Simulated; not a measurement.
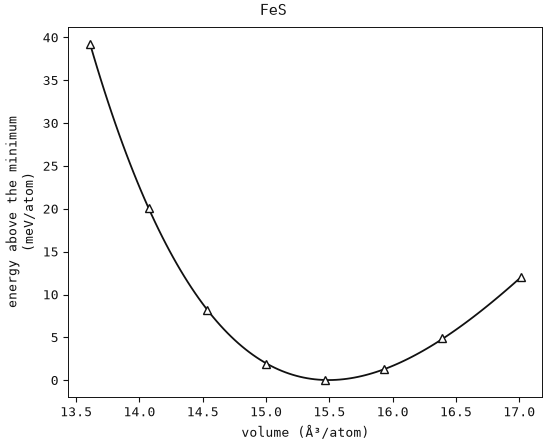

**Figure.** Energy above the minimum against volume for FeS, space group P4/nmm (No. 129).

A third-order Birch–Murnaghan fit gives V0 = 15.49 Å³/atom, B0 = 35.8 GPa. The energy above the minimum is 39.2 meV/atom at volume 13.609 Å³/atom and 12.0 meV/atom at 17.012 Å³/atom; the lowest computed point is at volume 15.465 Å³/atom (0.0 meV/atom), in a single well. The solid is metallic at every point.

Calculation: third-order Birch-Murnaghan fit to density functional energies at scaled volumes of the given relaxed cell, shape and atoms relaxed at each volume (as far as symmetry leaves them free); energies count from the fitted minimum; plane waves with PAW datasets, Γ-centred k mesh. Level: PBE with D3(BJ), no spin polarisation.

- wave cutoff: 420 eV
- k mesh: 12×12×10
- occupations: Gaussian
- smearing width: 0.1 eV

Cell as given: a = 3.566 Å, b = 3.566 Å, c = 4.865 Å, α = 90.00°, β = 90.00°, γ = 90.00°; 4 atoms.

Note: no spin polarisation, a magnetic state may lie lower; pressure derivative unusual.

Wall time of the runs with 4 atoms in the input, where recorded: PBE+D3(BJ) cell relaxation, 36 s; PBE+D3(BJ) fixed-volume relaxation (7 runs), 31 to 49 s each. They ran on one thread of Intel Xeon Platinum 8559C (Emerald Rapids). The times give a sense of scale, and aren't a controlled comparison. The hosts were shared, and the program was a development build.
